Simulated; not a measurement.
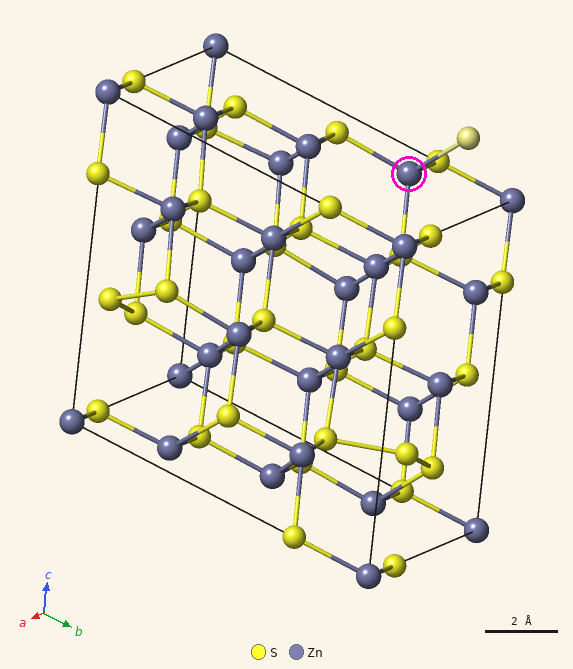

Drawn in the ball-and-stick manner and seen slightly off an axis. Thin lines show the simulation cell, with boundary atoms drawn in all their periodic places. The neighbours of the ringed atom that lie outside the box are added in fainter colours.

Cell constants: a = 9.426 Å, b = 9.426 Å, c = 9.426 Å, α = 109.47°, β = 109.47°, γ = 109.47°.

The composition is Zn15S17.

Question: Does the bonding give isolated units, chains, sheets or a framework?

Answer: The bonds build a three-dimensional framework.

Question: Give the element and the coordination of the marked atom.

Answer: It is a zinc atom, bonded to four S in a tetrahedral arrangement at about 2.3 Å.

The starting point was a structure listed in the Materials Project, repeated into a supercell with a point defect put in. The atoms were relaxed in a fixed cell with DFT PBE, scalar-relativistic, plane waves, PAW.

The PBE relaxation behind this (32 atoms in its input) needed 81 s (wall time) on 4 threads of AMD EPYC 9R45 (Zen 5), with a peak memory of 2.2 GiB. The host was shared, and the program was a development build.
